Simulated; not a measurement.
System: SrO, space group Fm-3m (No. 225).

Starting cell:
```yaml
crystal:
  lattice:
    - [0.00000, 2.56980, 2.56980]
    - [2.56980, 0.00000, 2.56980]
    - [2.56980, 2.56980, 0.00000]
  atoms:
    - { symbol: Sr, position: [0.00000, 0.00000, 0.00000] }
    - { symbol: O, position: [0.50000, 0.50000, 0.50000] }
```

Method: periodic Kohn-Sham DFT of a crystal at fixed atoms, scaled to the stated factor times the given cell; pressure positive in compression. Level: PBEsol.

```tsv
setting	value
method	frozen-core PAW
relativity	scalar
k mesh	8×8×8
occupations	Fermi–Dirac
smearing width	0.03 eV
wave cutoff	420 eV
PAW set	soft_2
```

V(given) is 16.97 Å³/atom.

Describe the result: the pressure against V/V(given). The V/V(given) takes the values 0.94, 0.96, 0.98, 0.99, 1.01, 1.02, 1.04, 1.06.

The pressure falls from 5.5 GPa at V/V(given) 0.94 to −5.5 GPa at 1.06, and changes sign near 0.99. The volume at zero pressure from a fit of the pressures is 16.8 Å³/atom. The bulk modulus from that fit is 93.8 GPa.

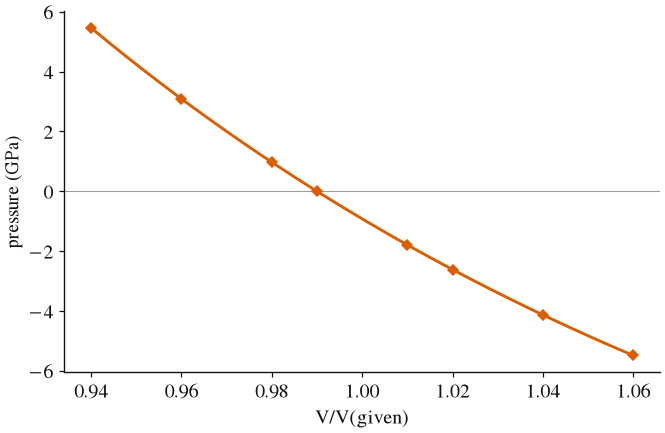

Limits of the calculation: PAW files made with PBE.

Run times: 8 timed runs behind this (inputs of 2 atoms) took 1.2 to 1.4 s of wall time each (median 1.2 s), on one thread of Intel Xeon 6975P-C (Granite Rapids). Launch command: `dft run input.yaml --threads 1 --pin off --max-ram 3072MiB --backend cpu --events-out ev --progress --plain --runs-dir out`. The hosts were shared, and the program was a development build.
